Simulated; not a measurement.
## C: 8 runs along one coordinate

System: C (C2/m, 4 atoms in the cell).
Method: DFT r2SCAN, scalar-relativistic, plane waves, PAW, no spin polarisation.

The 8 runs differ only in the geometry, by a shift of atoms along one path in a fixed cell. The shift s is measured from run 5: C3 moves along the Cartesian direction (−0.41, 0.82, 0.41), and C1, C2 and C4 with it in fixed proportion. The structure derives from an entry of the Crystallography Open Database.

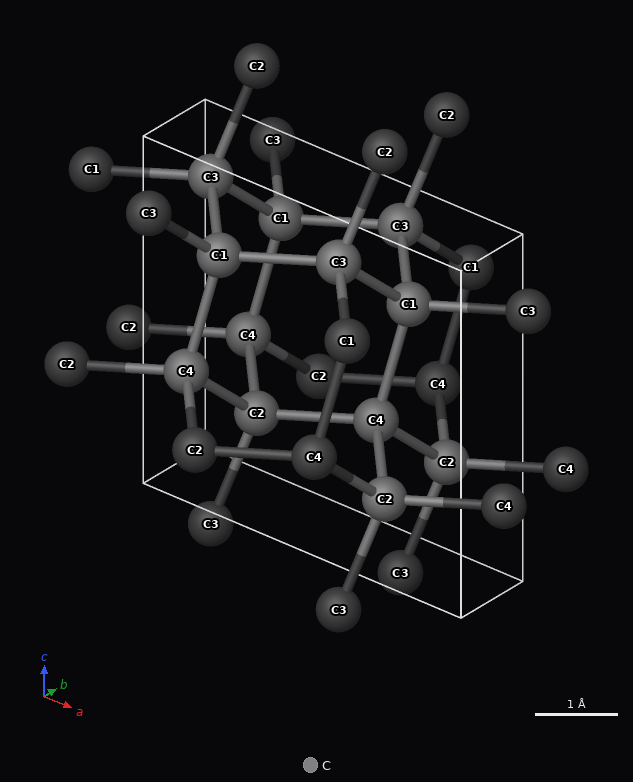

Figure 1. The structure of run 5 (ball-and-stick view of the cell 2 times as large as that of the calculation, set on its symmetry axes, seen slightly off an axis; neighbours outside the cell are drawn fainter; atoms are numbered from 1 in the order of the input). An atom can appear more than once, as a periodic image.

### Input of run 5
```yaml
crystal:
  lattice:
    - [0.0, -1.7801417069, -1.7801417069]
    - [-1.7801417069, 0.0, -1.7801417069]
    - [1.7801417069, 1.7801417069, -3.5602834138]
  atoms:
    - { symbol: C, position: [0.7293598727, 0.7603200592, 0.7500000088] }
    - { symbol: C, position: [0.2706401273, 0.2396799408, 0.2499999912] }
    - { symbol: C, position: [0.3543598727, 0.3853200592, 0.8750000088] }
    - { symbol: C, position: [0.8956401273, 0.8646799408, 0.3749999912] }
basis:
  ecutwfc: 500
kpoints:
  mp_grid: { grid: [12, 12, 10] }
hamiltonian:
  xc: r2scan
scf:
  occupations: { method: gaussian, width: 0.05 }
output:
  forces: true
  stress: true
  eigenvalues: true
```

Command:
```bash
dft run input.yaml --threads 2 --pin off --max-ram 5120MiB --backend cpu --events-out ev --progress --plain --runs-dir out
```

Run 7 differs from it as follows:
```diff
-    - { symbol: C, position: [0.7293598727, 0.7603200592, 0.7500000088] }
-    - { symbol: C, position: [0.2706401273, 0.2396799408, 0.2499999912] }
-    - { symbol: C, position: [0.3543598727, 0.3853200592, 0.8750000088] }
-    - { symbol: C, position: [0.8956401273, 0.8646799408, 0.3749999912] }
+    - { symbol: C, position: [0.7087197455, 0.7706401184, 0.7500000176] }
+    - { symbol: C, position: [0.2912802545, 0.2293598816, 0.2499999824] }
+    - { symbol: C, position: [0.3337197455, 0.3956401184, 0.8750000176] }
+    - { symbol: C, position: [0.9162802545, 0.8543598816, 0.3749999824] }
```

### Results, with one run withheld

```csv
run,shift s of C3 (Å),"free energy per atom, from the lowest run given (meV)",pressure (GPa),gap on the mesh (eV),force along the path (eV/Å)
1,−0.1650,98.87,−0.37,3.89,6.722
2,−0.1050,23.46,−0.12,4.31,3.340
3,−0.0300,0.00,0.00,4.40,−0.833
4,−0.0150,4.69,−0.03,4.39,−1.667
5,0.0000,12.50,−0.07,4.36,−2.502
6,0.0300,37.56,−0.18,4.24,−4.182
7,0.0450,?,?,?,?
8,0.0600,75.26,−0.31,4.03,−5.873
```

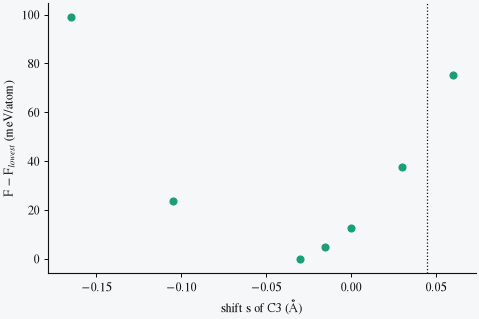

Figure 2. Free energy per atom of the runs given; the dotted line marks run 7.

What should run 7 give?

A cubic polynomial in the coordinate, fitted to the 7 runs given, misses them by at most 0.05 meV per atom. With x = s + 0.0321, it reads F = −0.44892 + 180.17 x + 6971.2 x² − 54.402 x³ (meV per atom). At run 7 it gives 54.86 meV per atom, and the run itself gives 54.82. The slope of the fit gives a force −dF/ds of −5.017 eV/Å along the path (summed over the atoms that move), and the printed forces give −5.026 eV/Å. The fit has its minimum at s = −0.0450 Å. The gap on the mesh lies between 3.89 eV (run 1) and 4.40 eV (run 3); run 7 has 4.14 eV. These are gaps of this functional on this mesh, which can miss the band edges; they aren't the measured gap.

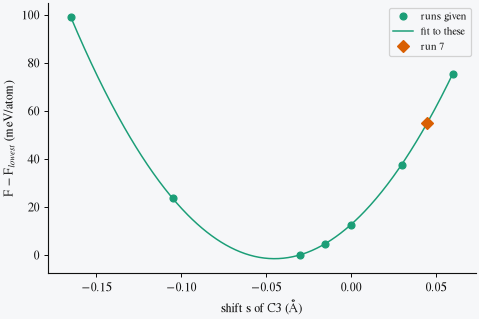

Figure 3. The fit and the withheld run.

### Output, shortened to warnings, some set-up lines, iterations and results (run 7)
```
Warning: crystal.symmetry: narrowed to the stabiliser of the k-point mesh — unitary ops 4 → 2; excluded 2 operations that carry a point of the 12×12×10 mesh (shift [0, 0, 0]) off the mesh (the run samples exactly the mesh kpoints.mp_grid names, as under crystal.symmetry.detect: false, and its converged state has the mesh's symmetry, not the crystal's; ε∞, the Born charges and the force constants …
Basis set: ecut = 500 eV, 555 PW (Γ), exchange–correlation on 80×80×128 points (64 copies of the dense FFT grid, shifted against one another)
Symmetry: 2 space group operations
k-points: 724 of 1440
Initial density: superposition of atomic densities (neutral atoms: chi_scale 0, normalization atom), corrected by the library's trained network
[...]
SCF iter   1: F=—  HF=-1005.884332 eV  |F-HF|=—  |Δ(HF+E_count)|=         —  Δρ=9.07e-3  dr2=5.10e-3  dr2_τ=7.64e-1  ethr=1.77e-3  ⟨swp⟩=5.7  Hψ=51596  notcnv=0
SCF iter   2: F=—  HF=-1005.997350 eV  |F-HF|=—  |Δ(HF+E_count)|=   1.13e-1  Δρ=5.67e-3  dr2=2.02e-3  dr2_τ=1.23e-4  ethr=3.18e-5  ⟨swp⟩=2.0  Hψ=23169  notcnv=0
SCF iter   3: F=—  HF=-1005.997499 eV  |F-HF|=—  |Δ(HF+E_count)|=   1.49e-4  Δρ=1.78e-3  dr2=3.03e-4  dr2_τ=3.72e-5  ethr=1.26e-5  ⟨swp⟩=2.1  Hψ=14503  notcnv=0
SCF iter   4: F=—  HF=-1005.997526 eV  |F-HF|=—  |Δ(HF+E_count)|=   2.63e-5  Δρ=5.69e-4  dr2=2.83e-5  dr2_τ=2.95e-6  ethr=1.90e-6  ⟨swp⟩=2.2  Hψ=12439  notcnv=0
SCF iter   5: F=—  HF=-1005.997530 eV  |F-HF|=—  |Δ(HF+E_count)|=   4.66e-6  Δρ=1.27e-4  dr2=9.96e-7  dr2_τ=1.54e-7  ethr=1.77e-7  ⟨swp⟩=2.8  Hψ=14595  notcnv=0
SCF iter   6: F=-1005.997532 eV  HF=-1005.997532 eV  |F-HF|=1.85e-8  |Δ(HF+E_count)|=   1.33e-6  Δρ=2.37e-5  dr2=4.06e-8  dr2_τ=5.37e-9  ethr=6.25e-10  ⟨swp⟩=3.4  Hψ=37690  …
SCF 1 converged in 6 iterations: F = -1005.997532 eV  dr2 = 4.06e-8
SCF converged after 6 iterations
Free energy (F): -1005.997532 eV
Harris-Foulkes:  -1005.997532 eV  (|F-HF|=1.85e-8)
Internal energy: -1005.997532 eV  (E = F + TS)
E sigma→0 (E₀):  -1005.997532 eV
Fermi energy:    15.588031 eV
--- Per-component energies (eV) ---
  E_band       = 61.988493
  E_kinetic    = 368.645169
  E_local      = -239.729605  (includes V_loc(G=0)·N_el)
  E_nonlocal   = 105.151848
  E_hartree    = 52.634886
  E_xc         = -191.819688
  E_vxc        = -265.062636  (∫ρ·V_xc dr)
  E_paw        = -402.872857  (= ΣΔE_a)
  E_vpaw       = -26.267070  (= ΣTr[D̂ρ^β])
  E_aug_tail   = 0.000017  (compensation charges beyond the density's cutoff)
  E_vtau       = 13.981462  (kinetic-family band-sum trace: ∫τ·v_τ [+ j·A + Jᵃ·Aᵃ] dr)
  E_ewald      = -697.908207
  E_core_change = -0.099095  (= ΣΔE_core)
  E_smearing   = -0.000000  (= −TS)
  E_closure    = -0.000000  (closes the sum)
  Σ components = -1005.997532   (vs F -1005.997532, Δ=0.00e0)
--- Forces (eV/Å), atoms counted from 1 ---
  atom   1  C      0.48750823    -1.02055982    -0.48750663
  atom   2  C     -0.54151895     1.02804751     0.54152110
  atom   3  C      0.54151895    -1.02804751    -0.54152110
  atom   4  C     -0.48750823     1.02055982     0.48750663
  max |Σ_I F_I| component: 0.00e0 eV/Å
--- Stress (GPa, compression-positive) ---
        0.752813       0.772492       0.310886
        0.772492      -2.245494      -0.772490
        0.310886      -0.772489       0.753038
  P = ⅓ Tr σ = -0.2465 GPa (-2.465 kbar)
```

The program warns: the k-point mesh lowers the symmetry that the run can use.

Time and hardware: 8 timed runs behind this (r2SCAN single point; inputs of 4 atoms) took 7.5 to 13 s of wall time each (median 10 s), on 2 threads of virtual AMD Turin (Zen 5). The hosts were shared, and the program was a development build.
